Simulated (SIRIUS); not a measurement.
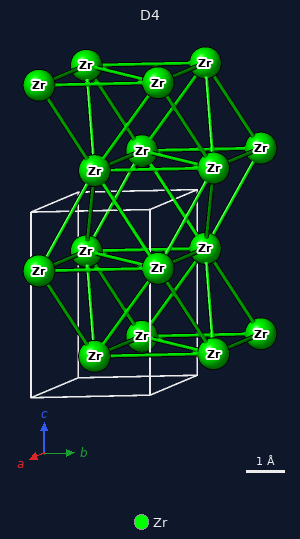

Solid Zr (set up in P6_3/mmc), relaxed (cell and atoms) with several dispersion corrections. The picture shows the result with D4. The picture is a ball-and-stick view of the cell of the calculation, repeated 2 × 2 × 2 with one cell outlined, seen slightly off an axis.

Computed with SIRIUS 7.10.0: PBEsol, dojo-sr-pbe-0.4.1-standard. Set-up: plane-wave cutoff 914.8 eV; k-point mesh 4 × 4 × 2; occupations fermi-dirac; smearing width 0.05 eV; optimiser BFGS; no spin polarisation.

| dispersion correction | volume (Å³/atom) | a (Å) | c (Å) |
| --- | --- | --- | --- |
| D4 | 22.494 | 3.207 | 5.050 |
| none | 22.682 | 3.217 | 5.061 |
| D3 | 21.930 | 3.177 | 5.019 |
| D3(BJ) | ? | ? | ? |

> One row is withheld. What does the calculation give there?

With D3(BJ) the volume is the smallest of the series, below D3 (21.930). The calculation gives 21.671 Å³/atom (a = 3.163 Å, c = 5.002 Å). In order of volume: D3(BJ) < D3 < D4 < none; the spread is 4.7 %.

Whether another phase lies lower wasn't checked.

Limits of the set-up: the k-point mesh may be coarse for a cell with partly filled bands.

Wall times with 2 atoms in the input: PBEsol+D3 cell relaxation, 30 s; PBEsol+D3(BJ) cell relaxation, 39 s; PBEsol cell relaxation, 49 s; PBEsol+D4 cell relaxation, 50 s. They ran on one thread of Arm Neoverse V2. The times give a sense of scale, and aren't a controlled comparison. The hosts were shared with other jobs, which can slow a run.
